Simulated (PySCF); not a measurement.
# Single-point calculation, with input and output: Ta

Ta (Im-3m, 1 atom in the cell), computed with Kohn-Sham DFT of a periodic cell in Gaussian orbitals, PBEsol, DZVP-MOLOPT-SR/GTH-PBE, no spin polarisation (PySCF 2.14.0).

The structure derives from an entry of the Crystallography Open Database. Its volume is 0.96 times that of the source entry. It belongs to a series of runs on one base structure; here: volume scaled by 0.96.

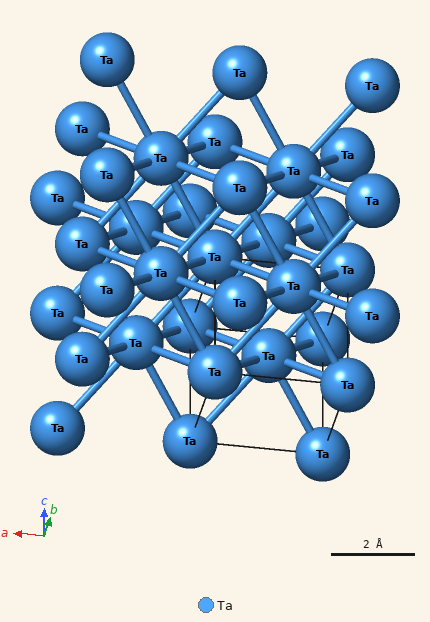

*The structure (ball-and-stick view of the cell 2 times as large as that of the calculation, set on its symmetry axes, repeated 2 × 2 × 2, seen at an oblique angle). An atom can appear more than once, as a periodic image.*

Near neighbours in the periodic cell (some may lie outside the picture): Ta has 8 Ta at 2.82 Å.

**Input**
```python
import json
import numpy as np
from pyscf.pbc import gto, scf, dft, df
from pyscf.pbc.tools import pyscf_ase
from ase.io import read

atoms = read('POSCAR')
cell = pyscf_ase.cell_from_ase(atoms)
cell.basis = 'DZVP-MOLOPT-SR-GTH-q13'
cell.pseudo = 'GTH-PBE-q13'
cell.ke_cutoff = 88  # hartree
cell.exp_to_discard = 0.02
cell.precision = 1e-08
cell.max_memory = 5880  # MB
cell.verbose = 4
cell.build()

res = {}
kpts = cell.make_kpts([4, 4, 4])
mf = dft.KRKS(cell, kpts, xc='pbesol')
mf = mf.multigrid_numint()
mf = mf.smearing(sigma=0.00183747, method='fermi')  # hartree
mf.conv_tol = 1e-07
mf.max_cycle = 60

atoms.calc = pyscf_ase.PySCF(method=mf)
print('ASE energy = %.8f eV' % atoms.get_potential_energy())
mf = atoms.calc.method_scan
res.update(converged=bool(mf.converged), e_tot=mf.e_tot, nelec=cell.nelectron, nao=cell.nao, mesh=list(map(int, cell.mesh)), a=cell.lattice_vectors().tolist(), coords=cell.atom_coords().tolist(),
           mo_energy=[np.real(x).tolist() for x in mf.mo_energy], mo_occ=[np.real(x).tolist() for x in mf.mo_occ])
res.update(e_free=mf.e_free, e_zero=mf.e_zero)
res.update(kpts=cell.get_scaled_kpts(kpts).tolist())
res['parts'] = {k: float(np.real(v)) for k, v in mf.scf_summary.items() if np.isscalar(v)}
json.dump(res, open('results.json', 'w'))
if not mf.converged:
    raise SystemExit('SCF not converged')

print('levels (eV)')
for i, kp in enumerate(res['kpts'][:40]):
    print('k %7.4f %7.4f %7.4f  ' % tuple(kp), ' '.join('%.3f' % (x * 27.211386) for x in res['mo_energy'][i][:12]))

# Mulliken populations
dm, s = np.asarray(mf.make_rdm1()), np.asarray(mf.get_ovlp())
sites = cell.aoslice_by_atom()[:, 2:]
tot = np.einsum('kij,kji->i', dm, s).real / len(kpts)
res['mulliken'] = [cell.atom_charge(i) - tot[a0:a1].sum() for i, (a0, a1) in enumerate(sites)]
print('Mulliken charges', np.round(res['mulliken'], 5))
res['done'] = True
json.dump(res, open('results.json', 'w'))
```

**File POSCAR**
```
Ta
1.0
   -1.6289626696      1.6289626696      1.6289626696
    1.6289626696     -1.6289626696      1.6289626696
    1.6289626696      1.6289626696     -1.6289626696
Ta
1
Direct
    0.0000000000      0.0000000000      0.0000000000
```

Hardware: 4 threads of Intel Xeon @ 2.50GHz (Skylake/Cascade Lake), 189 GiB of memory available, shared host.

Launch command:
```bash
OMP_NUM_THREADS=4 python -u run.py > log
```

**The program's output**
```
UserWarning: Electron number 13 and spin 0 are not consistent in cell

  warnings.warn('Electron number %d and spin %d are not consistent '
Discarded 0 diffused primitive functions, 0 contracted functions

PySCF version 2.14.0

[INPUT] verbose = 4
[INPUT] num. atoms = 1
[INPUT] num. electrons = 13
[INPUT] charge = 0
[INPUT] spin (= nelec alpha-beta = 2S) = 0
[INPUT] symmetry False subgroup None
[INPUT] Mole.unit = angstrom
[INPUT] Symbol           X                Y                Z      unit          X                Y                Z       unit  Magmom
[INPUT]  1 Ta     0.000000000000   0.000000000000   0.000000000000 AA    0.000000000000   0.000000000000   0.000000000000 Bohr   0.0

nuclear repulsion = -49.9489806927004
number of shells = 4
number of NR pGTOs = 96
number of NR cGTOs = 26
basis = DZVP-MOLOPT-SR-GTH-q13
ecp = {}
lattice vectors  a1 [-3.078293313, 3.078293313, 3.078293313]
                 a2 [3.078293313, -3.078293313, 3.078293313]
                 a3 [3.078293313, 3.078293313, -3.078293313]
dimension = 3
low_dim_ft_type = None
Cell volume = 116.678
exp_to_discard = 0.02
rcut = 31.84744199325403 (nimgs = [8 8 8])
precision = 1e-08
pseudo = GTH-PBE-q13
ke_cutoff = 88
    = [25 25 25] mesh (15625 PWs)
Create scanner for <class 'pyscf.pbc.scf.smearing.SmearingKRKS'>
Set new lattice vectors
[[-1.62896267  1.62896267  1.62896267]
 [ 1.62896267 -1.62896267  1.62896267]
 [ 1.62896267  1.62896267 -1.62896267]]
New geometry
   1 Ta     0.000000000000   0.000000000000   0.000000000000 AA    0.000000000000   0.000000000000   0.000000000000 Bohr
Discarded 0 diffused primitive functions, 0 contracted functions

******** <class 'pyscf.scf.hf.SmearingKRKS_Scanner'> ********
method = SmearingKRKS_Scanner
initial guess = minao
damping factor = 0
level_shift factor = 0
DIIS = <class 'pyscf.scf.diis.CDIIS'>
diis_start_cycle = 1
diis_space = 8
diis_damp = 0
SCF conv_tol = 1e-07
SCF conv_tol_grad = None
SCF max_cycles = 60
direct_scf = True
direct_scf_tol = 1e-13

******** PBC SCF flags ********
N kpts = 64
Exchange divergence treatment (exxdiv) = ewald
    madelung (= occupied orbital energy shift) = 0.1477780493866861
    Total energy shift due to Ewald probe charge = -1/2 * Nelec*madelung = -0.960557321013
Smearing method = fermi
DF object = <pyscf.pbc.df.fft.FFTDF object>
XC functionals = pbesol
small_rho_cutoff = 0
Uniform grid, mesh = [25 25 25]
Set gradient conv threshold to 0.000316228
nelec by numeric integration = 13.000010620962522
init E= -58.780828618834
    sigma = 0.00183747  Optimized mu = 0.731093880115  entropy = 0.259172634925
nelec by numeric integration = 12.999999999999948
    Total E(T) = -58.1415023681769  Free energy = -58.1419785901184  E0 = -58.1417404791476
cycle= 1 E= -58.1415023681769  delta_E= 0.639  |g|=  1.9  |ddm|= 38.3
    sigma = 0.00183747  Optimized mu = 0.693435479734  entropy = 0.256811077886
nelec by numeric integration = 12.99999999999997
    Total E(T) = -58.1577227567728  Free energy = -58.1581946394241  E0 = -58.1579586980984
cycle= 2 E= -58.1577227567728  delta_E= -0.0162  |g|=    1  |ddm|= 28.4
    sigma = 0.00183747  Optimized mu = 0.70726660304  entropy = 0.255784566362
nelec by numeric integration = 12.999999999999964
    Total E(T) = -58.1645473924957  Free energy = -58.1650173889629  E0 = -58.1647823907293
cycle= 3 E= -58.1645473924957  delta_E= -0.00682  |g|= 0.00775  |ddm|= 8.49
    sigma = 0.00183747  Optimized mu = 0.707050475041  entropy = 0.255787030846
nelec by numeric integration = 12.999999999999964
    Total E(T) = -58.1645477865414  Free energy = -58.165017787537  E0 = -58.1647827870392
cycle= 4 E= -58.1645477865414  delta_E= -3.94e-07  |g|= 6.78e-05  |ddm|= 0.067
    sigma = 0.00183747  Optimized mu = 0.707051641443  entropy = 0.255786988497
nelec by numeric integration = 12.99999999999996
    Total E(T) = -58.164547786653  Free energy = -58.1650177875707  E0 = -58.1647827871119
cycle= 5 E= -58.164547786653  delta_E= -1.12e-10  |g|= 1.04e-06  |ddm|= 0.000778
    sigma = 0.00183747  Optimized mu = 0.707051619855  entropy = 0.255786989314
```

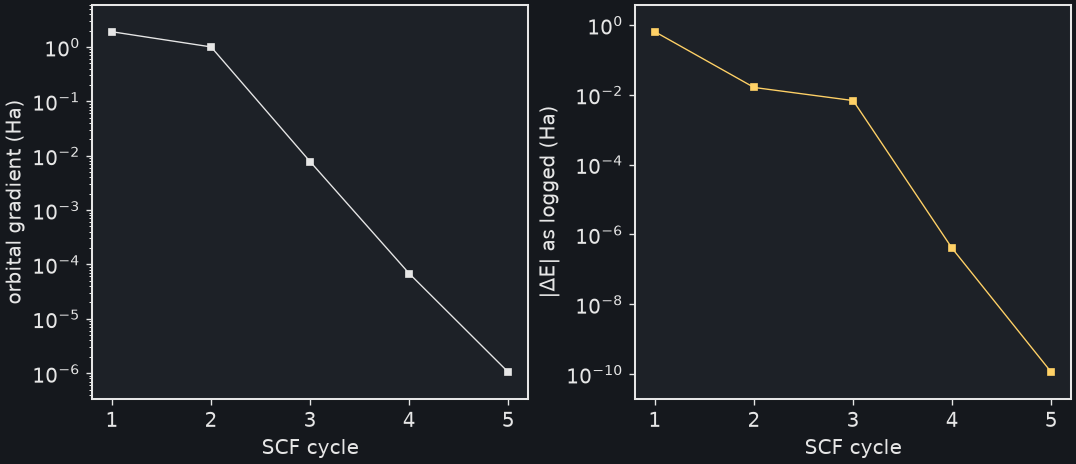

*Convergence of the self-consistent field: orbital gradient and size of the energy change against the SCF cycle.*

The residual falls at every step.

```
nelec by numeric integration = 12.999999999999963
    Total E(T) = -58.1645477866515  Free energy = -58.1650177875707  E0 = -58.1647827871111
Extra cycle  E= -58.1645477866515  delta_E= 1.52e-12  |g|= 5.95e-07  |ddm|= 1.99e-05
converged SCF energy = -58.1645477866515
ASE energy = -1582.73796250 eV
levels (eV)
k  0.0000  0.0000  0.0000   -47.370 -13.525 -13.525 -13.525 11.268 20.113 20.113 20.113 23.628 23.628 36.278 36.278
k  0.0000 -0.0000  0.2500   -47.299 -14.238 -13.748 -13.530 13.659 18.727 19.223 22.839 22.967 23.787 36.655 37.268
k  0.0000 -0.0000  0.5000   -47.228 -14.890 -13.963 -13.536 14.768 17.690 21.194 23.492 24.591 27.678 31.846 33.549
k  0.0000 -0.0000  0.7500   -47.299 -14.238 -13.748 -13.530 13.659 18.727 19.223 22.839 22.967 23.787 36.655 37.268
k  0.0000  0.2500 -0.0000   -47.299 -14.238 -13.748 -13.530 13.659 18.727 19.223 22.839 22.967 23.787 36.655 37.268
k  0.0000  0.2500  0.2500   -47.228 -14.646 -14.105 -13.671 16.146 17.829 18.793 23.141 24.479 28.162 31.671 35.360
k  0.0000  0.2500  0.5000   -47.228 -14.646 -14.105 -13.671 16.146 17.829 18.793 23.141 24.479 28.162 31.671 35.360
k  0.0000  0.2500  0.7500   -47.299 -14.238 -13.748 -13.530 13.659 18.727 19.223 22.839 22.967 23.787 36.655 37.268
k  0.0000  0.5000 -0.0000   -47.228 -14.890 -13.963 -13.536 14.768 17.690 21.194 23.492 24.591 27.678 31.846 33.549
k  0.0000  0.5000  0.2500   -47.228 -14.646 -14.105 -13.671 16.146 17.829 18.793 23.141 24.479 28.162 31.671 35.360
k  0.0000  0.5000  0.5000   -47.228 -14.890 -13.963 -13.536 14.768 17.690 21.194 23.492 24.591 27.678 31.846 33.549
k -0.0000  0.5000  0.7500   -47.228 -14.646 -14.105 -13.671 16.146 17.829 18.793 23.141 24.479 28.162 31.671 35.360
k  0.0000  0.7500 -0.0000   -47.299 -14.238 -13.748 -13.530 13.659 18.727 19.223 22.839 22.967 23.787 36.655 37.268
k  0.0000  0.7500  0.2500   -47.299 -14.238 -13.748 -13.530 13.659 18.727 19.223 22.839 22.967 23.787 36.655 37.268
k -0.0000  0.7500  0.5000   -47.228 -14.646 -14.105 -13.671 16.146 17.829 18.793 23.141 24.479 28.162 31.671 35.360
k  0.0000  0.7500  0.7500   -47.228 -14.646 -14.105 -13.671 16.146 17.829 18.793 23.141 24.479 28.162 31.671 35.360
k  0.2500  0.0000 -0.0000   -47.299 -14.238 -13.748 -13.530 13.659 18.727 19.223 22.839 22.967 23.787 36.655 37.268
k  0.2500 -0.0000  0.2500   -47.228 -14.646 -14.105 -13.671 16.146 17.829 18.793 23.141 24.479 28.162 31.671 35.360
k  0.2500 -0.0000  0.5000   -47.228 -14.646 -14.105 -13.671 16.146 17.829 18.793 23.141 24.479 28.162 31.671 35.360
k  0.2500 -0.0000  0.7500   -47.299 -14.238 -13.748 -13.530 13.659 18.727 19.223 22.839 22.967 23.787 36.655 37.268
k  0.2500  0.2500 -0.0000   -47.228 -14.646 -14.105 -13.671 16.146 17.829 18.793 23.141 24.479 28.162 31.671 35.360
k  0.2500  0.2500  0.2500   -47.218 -14.218 -14.218 -14.218 18.099 18.099 18.099 24.754 24.754 26.798 33.017 33.017
k  0.2500  0.2500  0.5000   -47.228 -14.646 -14.105 -13.671 16.146 17.829 18.793 23.141 24.479 28.162 31.671 35.360
k  0.2500  0.2500  0.7500   -47.238 -14.265 -13.990 -13.990 15.655 18.240 20.643 20.643 22.659 24.723 40.044 40.458
k  0.2500  0.5000 -0.0000   -47.228 -14.646 -14.105 -13.671 16.146 17.829 18.793 23.141 24.479 28.162 31.671 35.360
k  0.2500  0.5000  0.2500   -47.228 -14.646 -14.105 -13.671 16.146 17.829 18.793 23.141 24.479 28.162 31.671 35.360
k  0.2500  0.5000  0.5000   -47.176 -14.684 -14.222 -14.018 16.222 17.342 20.490 21.108 27.139 28.003 31.020 34.513
k  0.2500  0.5000  0.7500   -47.176 -14.684 -14.222 -14.018 16.222 17.342 20.490 21.108 27.139 28.003 31.020 34.513
k  0.2500  0.7500 -0.0000   -47.299 -14.238 -13.748 -13.530 13.659 18.727 19.223 22.839 22.967 23.787 36.655 37.268
k  0.2500  0.7500  0.2500   -47.238 -14.265 -13.990 -13.990 15.655 18.240 20.643 20.643 22.659 24.723 40.044 40.458
k  0.2500  0.7500  0.5000   -47.176 -14.684 -14.222 -14.018 16.222 17.342 20.490 21.108 27.139 28.003 31.020 34.513
k  0.2500  0.7500  0.7500   -47.238 -14.265 -13.990 -13.990 15.655 18.240 20.643 20.643 22.659 24.723 40.044 40.458
k  0.5000  0.0000 -0.0000   -47.228 -14.890 -13.963 -13.536 14.768 17.690 21.194 23.492 24.591 27.678 31.846 33.549
k  0.5000 -0.0000  0.2500   -47.228 -14.646 -14.105 -13.671 16.146 17.829 18.793 23.141 24.479 28.162 31.671 35.360
k  0.5000 -0.0000  0.5000   -47.228 -14.890 -13.963 -13.536 14.768 17.690 21.194 23.492 24.591 27.678 31.846 33.549
k  0.5000 -0.0000  0.7500   -47.228 -14.646 -14.105 -13.671 16.146 17.829 18.793 23.141 24.479 28.162 31.671 35.360
k  0.5000  0.2500 -0.0000   -47.228 -14.646 -14.105 -13.671 16.146 17.829 18.793 23.141 24.479 28.162 31.671 35.360
k  0.5000  0.2500  0.2500   -47.228 -14.646 -14.105 -13.671 16.146 17.829 18.793 23.141 24.479 28.162 31.671 35.360
k  0.5000  0.2500  0.5000   -47.176 -14.684 -14.222 -14.018 16.222 17.342 20.490 21.108 27.139 28.003 31.020 34.513
k  0.5000  0.2500  0.7500   -47.176 -14.684 -14.222 -14.018 16.222 17.342 20.490 21.108 27.139 28.003 31.020 34.513
Mulliken charges [-0.]
```

**Summary**

| quantity | value |
| --- | --- |
| outcome | converged |
| space group (tolerance 0.01 Å) | Im-3m (229) |
| electrons treated | 13 |
| free energy | −1582.7508 eV |
| total energy | −1582.7380 eV |
| Fermi energy | 19.240 eV |
| gap on the k-point mesh | none (metallic) |
| wall time | 57 s (CPU time 3.1 min) |
| peak memory | 0.55 GiB |

Points of doubt noted for this run: coarse mesh. Spin–orbit coupling is left out, which matters for Ta. The k-point mesh may be coarse for a cell of this size, so the results may not be converged.
